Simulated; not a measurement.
System: InSe, space group C2/m (No. 12).

Starting cell:
```
CELL_PARAMETERS angstrom
5.87493 -2.05527 -0.00529
5.87493 2.05527 -0.00529
-1.60512 0.00000 4.27209
ATOMIC_POSITIONS crystal
In 0.88580 0.88580 0.02905
In 0.11420 0.11420 0.97095
Se 0.65472 0.65472 0.63749
Se 0.34528 0.34528 0.36251
```

Computed with an electronic-structure code: all atoms of one element of a crystal moved along a line, all else fixed, by plane-wave density functional theory with PAW datasets, free energies less that of the undisturbed cell; scalar-relativistic. Level: PBEsol, no spin polarisation.

wave cutoff 420 eV; k mesh 8×8×6; occupations Gaussian; smearing width 0.05 eV; k shift (0, 0, 0) (mesh steps); start relaxed; moved element Se; direction (0, 0, 1) (Cartesian unit vector).

What does the calculation give for the energy change and force along the direction (sum over moved atoms) against displacement? The displacement takes the values −0.300, −0.150, 0.000, 0.225 Å.

The energy rises on both sides of the starting structure, which is therefore the lowest of these points. The energy change is 0.3920 eV/cell at displacement −0.300 Å and 0.2238 eV/cell at 0.225 Å; the lowest computed point is at displacement 0.000 Å (0.0000 eV/cell). The force along the direction (sum over moved atoms) falls from 2.52 eV/Å at displacement −0.300 Å to −1.95 eV/Å at 0.225 Å, and changes sign near 0.00 Å.

| displacement (Å) | energy change (eV/cell) | force along the direction (sum over moved atoms) (eV/Å) |
| --- | --- | --- |
| −0.300 | 0.3920 | 2.52 |
| −0.150 | 0.1005 | 1.33 |
| 0.000 | 0.0000 | 0.00 |
| 0.225 | 0.2238 | −1.95 |

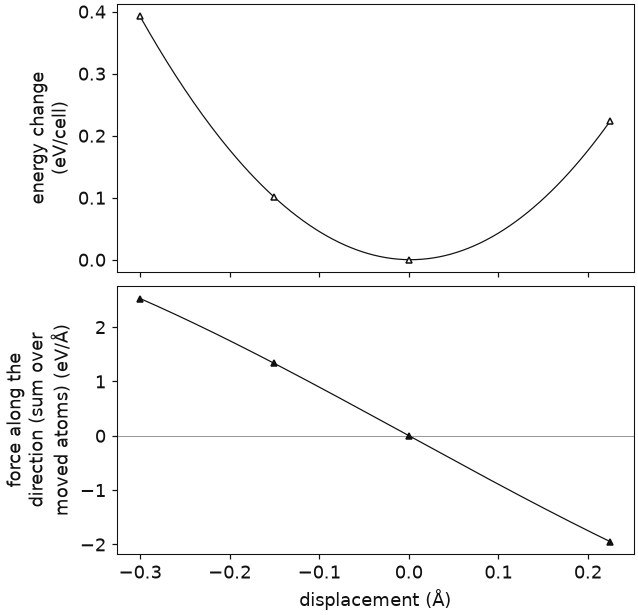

Cost: 4 of the runs behind this (PBEsol single point; inputs of 4 atoms) took 27 to 54 s of wall time each, on one thread of Intel Xeon at 2.7 GHz. Launch command: `dft run input.yaml --threads 1 --pin off --max-ram 2560MiB --backend cpu --events-out ev --progress --plain --runs-dir out`. The hosts were shared with other jobs. The program was a development build.
